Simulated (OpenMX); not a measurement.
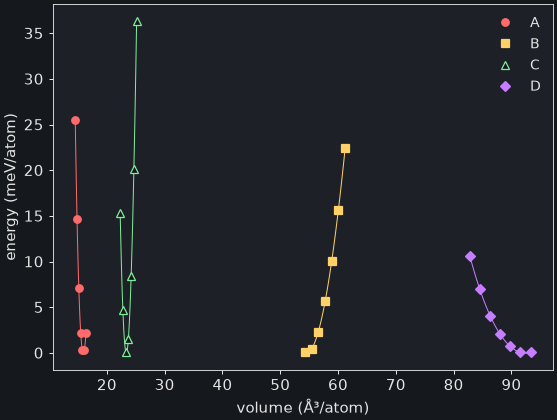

The plot gives the computed energy against volume, with one curve for each element, for Rb, Sr, Zn and Zr (all in space group Im-3m (No. 229)). The labels are replaced by letters.

Calculation (OpenMX 3.8.5): DFT in numerical atomic orbitals with pseudopotentials, no spin polarisation; energies at scaled volumes of the given cell, shape and fractions fixed, counted from the fit's minimum, third-order Birch-Murnaghan fit. Level: PBE.

occupations Fermi–Dirac; smearing width 0.05 eV; potentials OpenMX 2013 PBE set.

Q: Which letter stands for which compound?

A: A: Zn; B: Sr; C: Zr; D: Rb.

Cost: 28 of the runs behind this (PBE single point) needed 24 to 54 s of wall time each (median 37 s), on one thread of various Arm Neoverse and Intel Xeon processors. The hosts were shared with other jobs.
